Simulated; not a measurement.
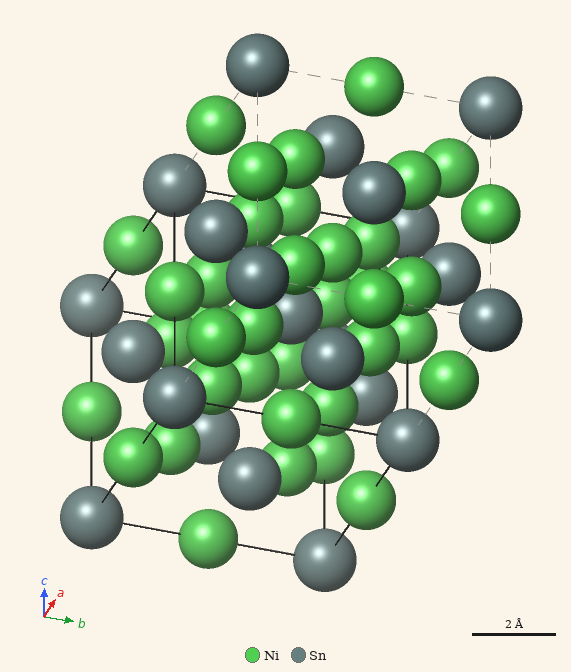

An orthographic spheres-only view of the structure, from a general direction. A block of 2×1×1 cells is shown, with one conventional unit cell in solid outline. Cell: a = 5.980 Å, b = 5.980 Å, c = 5.980 Å, α = 90.00°, β = 90.00°, γ = 90.00°.

- The material is Ni₃Sn.
- The symmetry is that of Fm-3m (No. 225), on a face-centred cubic lattice.
- In terms of structure types, this is D0₃ (BiF₃ or Fe₃Al type).
- Atoms per cell: 16 (12 Ni, 4 Sn).
- The neighbours of Sn are eight Ni in a cubic arrangement at about 2.6 Å. Ni takes two kinds of site: 4b with eight Ni in a cubic arrangement at about 2.6 Å; 8c with four Ni and four Sn in a cubic arrangement (about 2.6 Å to Ni, 2.6 Å to Sn).

The initial geometry was a structure as deposited in the Crystallography Open Database. Earlier steps of the study may have refined or changed the cell and positions. It was run through an electronic-structure code as a DFT input.

Timing: the PBE single point behind this (4 atoms in its input) took 7.9 s (wall time) on one thread of Intel Xeon Platinum 8375C (Ice Lake), with a peak memory of 0.48 GiB. The host was shared, so the time is rough. The program was a development build.
